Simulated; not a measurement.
## Geometry relaxation of NaCd15Te16 (part 1 of 4)

NaCd15Te16 (defect cell, 32 atoms in the cell), computed with DFT PBEsol, scalar-relativistic, plane waves, PAW, spin-polarised.

The structure derives from a Materials Project entry. It belongs to a series of runs on one base structure; here: Na_Cd, charge +0, atoms relaxed at the host's cell.

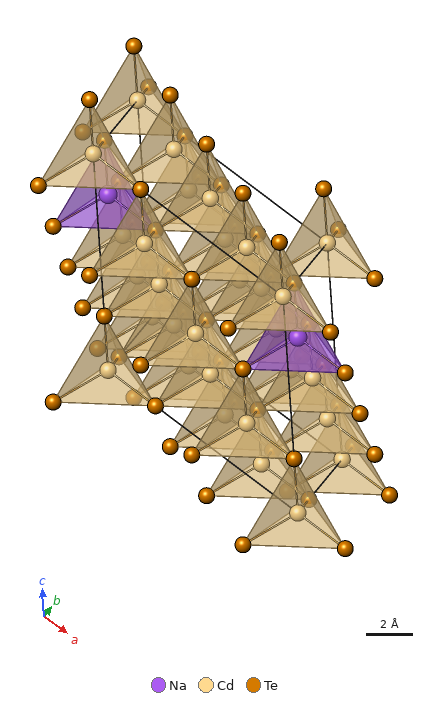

Fig. 1: The starting structure (polyhedral view of the cell of the calculation, seen slightly off an axis; polyhedra are completed across the faces of the cell). An atom can appear more than once, as a periodic image.

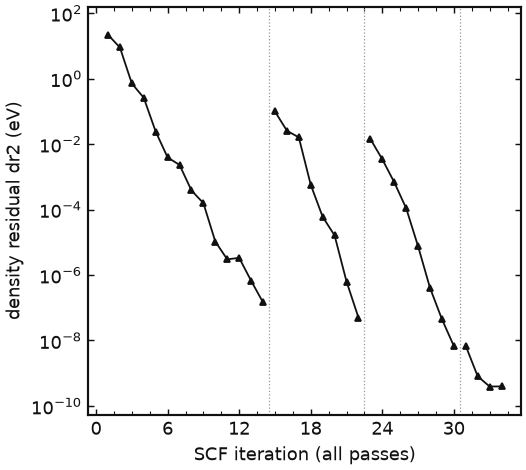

Fig. 2: Convergence of the self-consistent field: density residual dr2 against the SCF iteration. The dotted lines part the SCF passes of the relaxation: geometry steps, rejected trials and re-solves on a re-selected basis. The passes take 14, 8, 8 and 4 iterations.

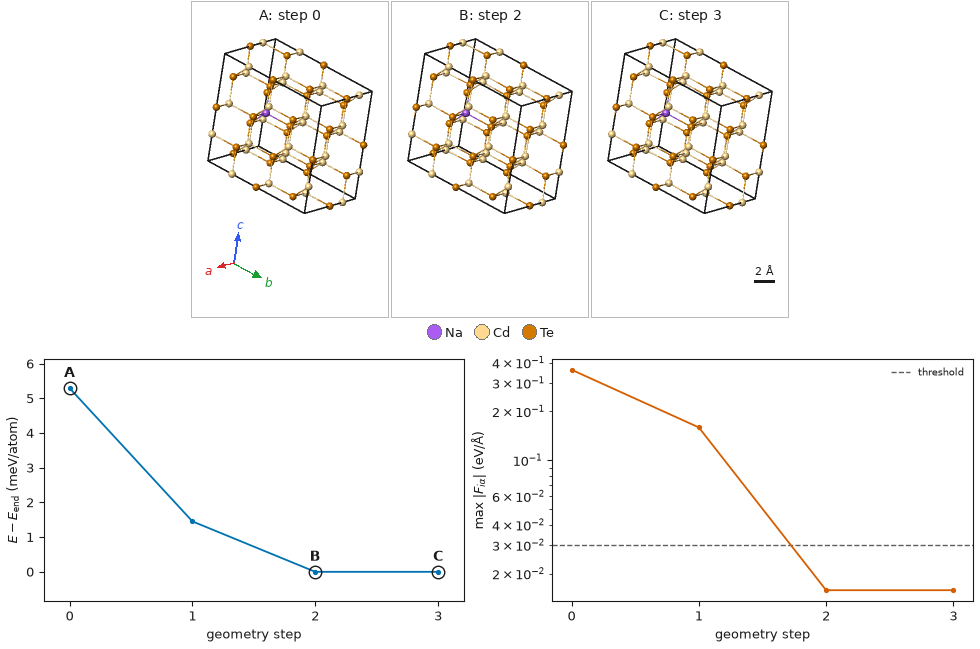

Fig. 3: Frames of the relaxation (ball-and-stick view of the cell of the calculation (origin shifted), seen slightly off an axis) above the curves, on which the letters mark them (the first geometry is step 0 here and step 1 in the log).

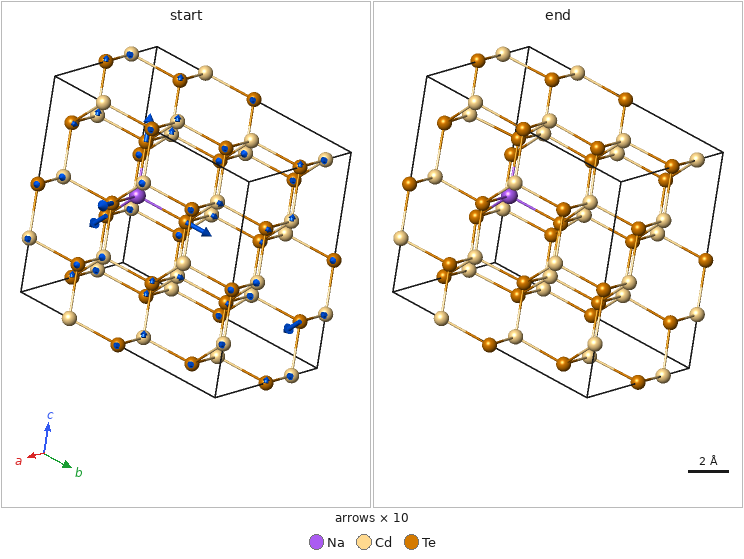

Fig. 4: Before (left) and after (right) the relaxation, at one scale (ball-and-stick view of the cell of the calculation (origin shifted), seen slightly off an axis). The blue arrows give the displacements, magnified 10 times. Over 3 geometry steps the energy falls by 5.3 meV per atom. Largest force component: 0.36 eV/Å at the start, 0.016 eV/Å at the end. The largest moves, 0.15 Å, are those of Te17, Te20, Te22 and Te29. By element the largest moves are Te 0.15 Å, Cd 0.04 Å. Na stays in place. The cell stays as it was. Distances before and after: Na1–Te17 2.811 → 2.961 Å, Cd10–Te17 2.811 → 2.773 Å, Cd11–Te18 2.811 → 2.799 Å, Cd10–Te26 2.811 → 2.806 Å. Among the angles that change: Na1–Te29–Cd7 109.5° → 107.3°, Te21–Cd15–Te22 109.5° → 107.4°, Cd10–Te31–Cd15 109.5° → 111.5°. (Atoms are counted from 1 in the order of the input.)

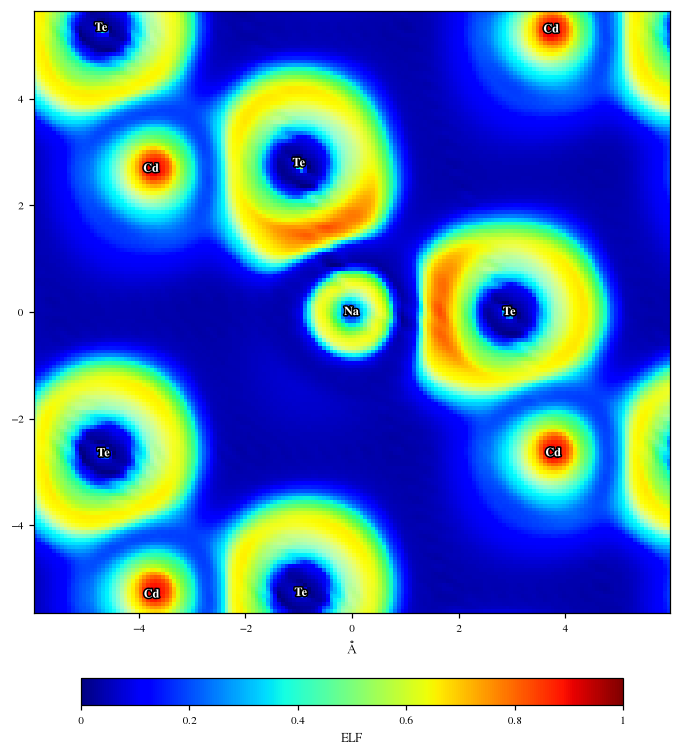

Fig. 5: Electron localisation function on the (010) plane of the calculation cell. Atoms in the plane: Na, Cd and Te. Cd–Te (2.77 Å): the ELF is about 0.50 at the midpoint. Na–Te (2.96 Å): the ELF is about 0.75 at the midpoint. Cd–Te (2.81 Å): the ELF is about 0.50 at the midpoint. The strong features right at Na and Cd lie inside the PAW spheres (semicore, d or f shells) and say nothing about bonding. The plotted fields are those of the smooth pseudo-waves, so they aren't physical inside the PAW spheres.

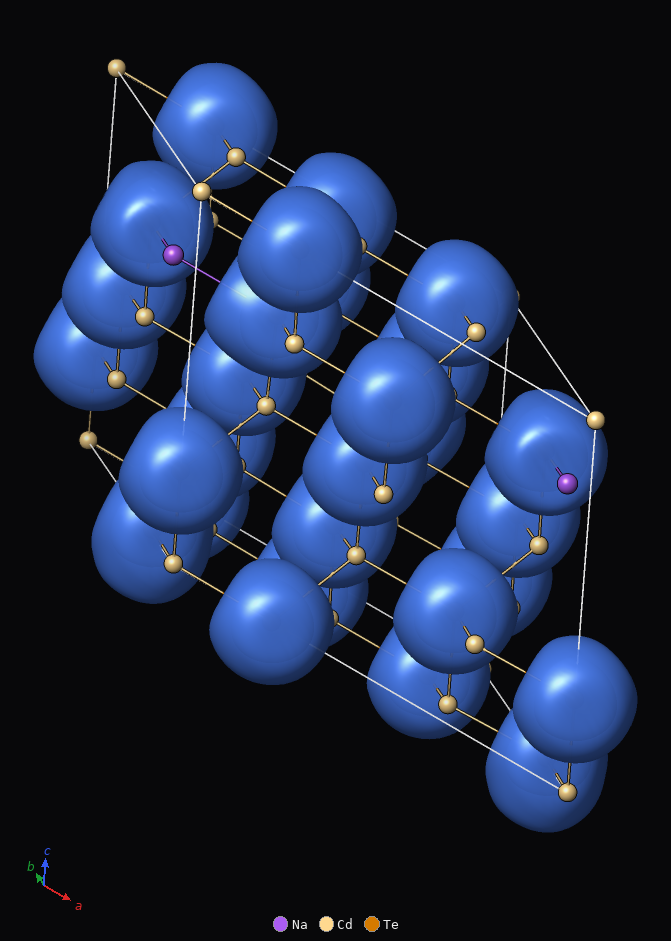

Fig. 6: Isosurface of the electron localisation function at 0.55 (blue), seen slightly off an axis. Only the valence region is drawn (cores and ρ < 0.01 e/Å³ removed). Sticks mark near contacts. The outline is the calculation cell. Profiles from the grid: Cd–Te (2.77 Å): the ELF is about 0.50 at the midpoint. Na–Te (2.96 Å): the ELF is about 0.75 at the midpoint.

The input and output of the run follow.

**The input**
```yaml
crystal:
  lattice:
    - [-6.4910890995, 6.4910890995, -6.4910890995]
    - [6.4910890995, -6.4910890995, -6.4910890995]
    - [-6.4910890995, -6.4910890995, 6.4910890995]
  atoms:
    - { symbol: Na, position: [0.0, 0.25, 0.75], spin: 0.2 }
    - { symbol: Cd, position: [0.75, 0.25, 1.0] }
    - { symbol: Cd, position: [0.5, 0.25, 0.25] }
    - { symbol: Cd, position: [0.25, 0.0, 0.75] }
    - { symbol: Cd, position: [0.25, 0.25, 0.5] }
    - { symbol: Cd, position: [1.0, 1.0, 1.0] }
    - { symbol: Cd, position: [0.75, 0.0, 0.25] }
    - { symbol: Cd, position: [0.5, 0.75, 0.75] }
    - { symbol: Cd, position: [0.5, 0.0, 0.5] }
    - { symbol: Cd, position: [0.25, 0.75, 1.0] }
    - { symbol: Cd, position: [0.0, 0.75, 0.25] }
    - { symbol: Cd, position: [0.75, 0.5, 0.75] }
    - { symbol: Cd, position: [0.75, 0.75, 0.5] }
    - { symbol: Cd, position: [0.5, 0.5, 1.0] }
    - { symbol: Cd, position: [0.25, 0.5, 0.25] }
    - { symbol: Cd, position: [0.0, 0.5, 0.5] }
    - { symbol: Te, position: [0.0, 0.5, 0.75], spin: 0.2 }
    - { symbol: Te, position: [0.75, 0.5, 0.0] }
    - { symbol: Te, position: [0.5, 0.5, 0.25] }
    - { symbol: Te, position: [0.25, 0.25, 0.75], spin: 0.2 }
    - { symbol: Te, position: [0.25, 0.5, 0.5] }
    - { symbol: Te, position: [0.0, 0.25, 0.0], spin: 0.2 }
    - { symbol: Te, position: [0.75, 0.25, 0.25] }
    - { symbol: Te, position: [0.5, 0.0, 0.75] }
    - { symbol: Te, position: [0.5, 0.25, 0.5] }
    - { symbol: Te, position: [0.25, 0.0, 0.0] }
    - { symbol: Te, position: [0.0, 0.0, 0.25] }
    - { symbol: Te, position: [0.75, 0.75, 0.75] }
    - { symbol: Te, position: [0.75, 0.0, 0.5], spin: 0.2 }
    - { symbol: Te, position: [0.5, 0.75, 0.0] }
    - { symbol: Te, position: [0.25, 0.75, 0.25] }
    - { symbol: Te, position: [0.0, 0.75, 0.5] }
  host:
    lattice:
      - [0.0, 3.2455445498, 3.2455445498]
      - [3.2455445498, 0.0, 3.2455445498]
      - [3.2455445498, 3.2455445498, 0.0]
    atoms:
      - { symbol: Cd, position: [0.0, 0.0, 0.0] }
      - { symbol: Te, position: [0.25, 0.25, 0.25] }
basis:
  ecutwfc: 420
  xc_grid: 2
kpoints:
  mp_grid: { grid: [2, 2, 2], shift: [0.5, 0.5, 0.5] }
hamiltonian:
  xc: pbesol
scf:
  occupations: { method: gaussian, width: 0.02 }
  lower_state_search: "off"
output:
  forces: true
  stress: false
  eigenvalues: true
  populations: true
  charged_corrections:
    defect_position: [0.0, 0.25, 0.75]
    epsilon: [[11.9721, 0.0, 0.0], [0.0, 11.9721, 0.0], [0.0, 0.0, 11.9721]]
  write_density: true
  write_potential: true
  elf: true
  volumetric_format: npy
magnetization:
  spin_polarized: true
relax:
  adjacent_minimum: "off"
  f_tol: 0.03
  max_steps: 40
```

Command:
```bash
dft run input.yaml --threads 8 --pin off --max-ram 16384MiB --backend cpu --events-out ev --progress --plain --runs-dir out
```

**Log**
```
Engine: dft, aarch64-unknown-linux-gnu
Pseudopotentials: kind: paw
Pseudopotential: Na, paw, valence charge 9, recommended cutoff 420 eV (normal), Na.paw
Pseudopotential: Cd, paw, valence charge 20, recommended cutoff 420 eV (normal), Cd.paw
Pseudopotential: Te, paw, valence charge 16, recommended cutoff 420 eV (normal), Te.paw
Functional definition: PBEsol
  exchange = pbesol_x
  correlation = pbesol_c
Crystal: 32 atoms, lattice volume = 1093.988 Å³
Basis set: ecut = 420 eV, 21457 PW (Γ), exchange–correlation on 160×160×160 points (8 copies of the dense FFT grid, shifted against one another)
Bands: 340, of which v1, the nominal top of the filled ones, is band 283 counted from 1 (282 counted from 0)
Symmetry: 24 space group operations
Space group: I-43m (ITA 217), of the structure as read, at distance tolerance 1.0e-4 Å
Magnetic group: BNS 217.78 (UNI 1580), of the structure as read, at distance tolerance 1.0e-4 Å
k-points: 2 of 8 (time reversal used)
Non-local potential: Na, projectors of the file, l = 0: 3, l = 1: 2, l = 2: 1
Non-local potential: Cd, projectors of the file, l = 0: 3, l = 1: 2, l = 2: 2, l = 3: 1
Non-local potential: Te, projectors of the file, l = 0: 2, l = 1: 2, l = 2: 2, l = 3: 2
PAW form: soft (Blöchl's): semilocal exchange-correlation on the pseudo side does not see the compensation charge
PAW frozen core: Na, regenerated for the run's functional, and the local potential with it (the file was generated under x = pbe(κ = 0.804, μ = 0.2195149727645171), c = pbe(β = 0.06672455060314922))
PAW frozen core: Cd, regenerated for the run's functional, and the local potential with it (the file was generated under x = pbe(κ = 0.804, μ = 0.2195149727645171), c = pbe(β = 0.06672455060314922))
PAW frozen core: Te, regenerated for the run's functional, and the local potential with it (the file was generated under x = pbe(κ = 0.804, μ = 0.2195149727645171), c = pbe(β = 0.06672455060314922))
PAW one-centre angular grid: Na, 110 points (default); XC on 64 Gauss nodes
PAW one-centre angular grid: Cd, 590 points (default); XC on 64 Gauss nodes
PAW one-centre angular grid: Te, 590 points (default); XC on 64 Gauss nodes
Initial density: superposition of atomic densities (chi_scale 0.1, normalization cell, long waves kept (reshape's long-wave potential 0.11 eV rms))
Starting moments: Σ|m| = 1 μB on 5 of 32 sites
Initial wavefunctions: pseudopotential atomic-orbital guess
Functional: x = pbesol(κ = 0.804, μ = 0.12345679012345678), c = pbesol(β = 0.046)
SCF iter   1: F=—  HF=-234679.216474 eV  |F-HF|=—  |Δ(HF+E_count)|=         —  Δρ=1.54e-2 (↑1.37e-2 ↓1.54e-2)  dr2=2.18e1  dr2_m=1.75e-1  M=0.243 μB ∫|m|=0.265 μB  β_m=0.30  ethr=3.10e-3  ⟨swp⟩=6.0  Hψ=4808  notcnv=0  defer=42
preconditioner: auto → Resta (q_TF=auto, 2.444 Å⁻¹)  ε∞=4.2  [insulator: Δε(μ)=2.499 eV  Ē_g=10.412 eV  σ=0.020 eV  W_gap=0.60  n_scr=248 (ndim 8)  ℏωp=18.7 eV  f_vac=0.155  D(μ)=91.32/eV (n_scr^D=1060)  ε∞_Penn≈4.2]
spin=Collinear: Resta preconditioning applied to the charge; magnetization (m = ρ↑ − ρ↓) channel mixes plain (no charge-response kernel on spin).
SCF iter   2: F=—  HF=-234675.234682 eV  |F-HF|=—  |Δ(HF+E_count)|=    3.98e0  Δρ=9.83e-3 (↑8.82e-3 ↓9.83e-3)  dr2=8.95e0  dr2_m=8.66e-2  M=0.369 μB ∫|m|=0.379 μB  β_m=0.30  ethr=3.10e-3  ⟨swp⟩=2.0  Hψ=1584  notcnv=0  defer=208
SCF iter   3: F=—  HF=-234672.790701 eV  |F-HF|=—  |Δ(HF+E_count)|=    2.44e0  Δρ=5.16e-3 (↑5.16e-3 ↓4.86e-3)  dr2=7.10e-1  dr2_m=4.06e-2  M=0.634 μB ∫|m|=0.638 μB  β_m=0.30  ethr=1.58e-3  ⟨swp⟩=3.0  Hψ=2266  notcnv=0  defer=208
SCF iter   4: F=—  HF=-234672.660913 eV  |F-HF|=—  |Δ(HF+E_count)|=   1.30e-1  Δρ=2.42e-3 (↑2.03e-3 ↓2.42e-3)  dr2=2.60e-1  dr2_m=2.09e-2  M=0.717 μB ∫|m|=0.720 μB  β_m=0.30  ethr=1.26e-4  ⟨swp⟩=3.0  Hψ=2663  notcnv=0  defer=208
SCF iter   5: F=—  HF=-234672.608157 eV  |F-HF|=—  |Δ(HF+E_count)|=   5.28e-2  Δρ=1.36e-3 (↑1.16e-3 ↓1.36e-3)  dr2=2.41e-2  dr2_m=1.07e-2  M=0.864 μB ∫|m|=0.866 μB  β_m=0.30  ethr=4.61e-5  ⟨swp⟩=3.0  Hψ=1752  notcnv=0  defer=208
SCF iter   6: F=—  HF=-234672.610081 eV  |F-HF|=—  |Δ(HF+E_count)|=   1.92e-3  Δρ=8.03e-4 (↑7.55e-4 ↓8.03e-4)  dr2=3.91e-3  dr2_m=5.62e-3  M=0.939 μB ∫|m|=0.942 μB  β_m=0.30  ethr=4.27e-6  ⟨swp⟩=2.0  Hψ=2462  notcnv=0  defer=208
SCF iter   7: F=—  HF=-234672.613033 eV  |F-HF|=—  |Δ(HF+E_count)|=   2.95e-3  Δρ=5.70e-4 (↑5.70e-4 ↓5.56e-4)  dr2=2.31e-3  dr2_m=2.97e-3  M=0.973 μB ∫|m|=0.978 μB  β_m=0.30  ethr=6.91e-7  ⟨swp⟩=2.0  Hψ=2044  notcnv=0  defer=208
SCF iter   8: F=—  HF=-234672.614485 eV  |F-HF|=—  |Δ(HF+E_count)|=   1.45e-3  Δρ=4.24e-4 (↑4.24e-4 ↓3.87e-4)  dr2=3.83e-4  dr2_m=1.60e-3  M=0.988 μB ∫|m|=0.995 μB  β_m=0.30  ethr=4.09e-7  ⟨swp⟩=2.0  Hψ=2044  notcnv=0  defer=208
SCF iter   9: F=—  HF=-234672.615133 eV  |F-HF|=—  |Δ(HF+E_count)|=   6.48e-4  Δρ=2.97e-4 (↑2.97e-4 ↓2.88e-4)  dr2=1.57e-4  dr2_m=8.44e-4  M=0.994 μB ∫|m|=1.003 μB  β_m=0.30  ethr=6.78e-8  ⟨swp⟩=2.0  Hψ=1852  notcnv=0  defer=208
SCF iter  10: F=—  HF=-234672.615473 eV  |F-HF|=—  |Δ(HF+E_count)|=   3.40e-4  Δρ=2.16e-4 (↑2.05e-4 ↓2.16e-4)  dr2=1.05e-5  dr2_m=4.41e-4  M=0.997 μB ∫|m|=1.007 μB  β_m=0.30  ethr=2.78e-8  ⟨swp⟩=2.0  Hψ=1890  notcnv=0  defer=208
SCF iter  11: F=—  HF=-234672.615646 eV  |F-HF|=—  |Δ(HF+E_count)|=   1.73e-4  Δρ=1.53e-4 (↑1.52e-4 ↓1.53e-4)  dr2=3.01e-6  dr2_m=2.33e-4  M=0.998 μB ∫|m|=1.010 μB  β_m=0.30  ethr=1.86e-9  ⟨swp⟩=19.2  Hψ=13225  notcnv=0
Mixer restart at iter 11: flushing history
spin-set hold released at iteration 11 (site moments contracting): the magnetisation degrees of freedom join the quasi-Newton model from the next iteration; the mixer history was flushed
SCF iter  12: F=—  HF=-234672.615739 eV  |F-HF|=—  |Δ(HF+E_count)|=   9.30e-5  Δρ=1.12e-4 (↑1.10e-4 ↓1.12e-4)  dr2=3.35e-6  dr2_m=1.24e-4  M=0.999 μB ∫|m|=1.012 μB  β_m=0.65  ethr=5.33e-10  ⟨swp⟩=10.8  Hψ=9549  notcnv=0
SCF iter  13: F=—  HF=-234672.615861 eV  |F-HF|=—  |Δ(HF+E_count)|=   1.22e-4  Δρ=7.80e-6 (↑6.45e-6 ↓7.80e-6)  dr2=6.69e-7  dr2_m=4.55e-7  M=1.000 μB ∫|m|=1.017 μB  β_m=0.82  ethr=5.33e-10  ⟨swp⟩=12.5  Hψ=11687  notcnv=0
SCF iter  14: F=-234672.615862 eV  HF=-234672.615862 eV  |F-HF|=7.45e-9  |Δ(HF+E_count)|=   1.02e-6  Δρ=2.03e-6 (↑1.72e-6 ↓2.03e-6)  dr2=1.46e-7  dr2_m=2.72e-8  M=1.000 μB ∫|m|=1.018 μB  ethr=1.18e-10  ⟨swp⟩=6.5  Hψ=7795  notcnv=0
SCF 1 converged in 14 iterations: F = -234672.615862 eV  dr2 = 1.46e-7
  greatest PAW one-centre occupation: 1.000 electrons in one spin orbital (limit 2), on the Cd atom at site 10 (counted from 0), in its partial waves of l = 0
relax step   1: F+E_penalty+E_count = -234672.61586199 eV  Δ(F+E_penalty+E_count) = +0.000e0 eV  max|allowed force component| = 3.619e-1 eV/Å  Δτ_max = 0.0000 Å  (14 SCF iters, dr2 threshold 2.25e-5 eV, accepted)
Initial density: handed on by an earlier stage of this run
Starting moments: Σ|m| = 1 μB on 5 of 32 sites; this step starts from the density that it was given
Initial wavefunctions: those handed on with the density
iter 1 solved again at ethr=1.74e-5 eV; its pass at ethr=3.10e-3 eV (dr2=9.82e-2 eV) is discarded
```

The PBEsol relaxation behind this (32 atoms in its input) took 4.3 min (wall time) on 8 threads of Arm Neoverse V1, with a peak memory of 6.4 GiB. The machine was shared, and the program was a development build.
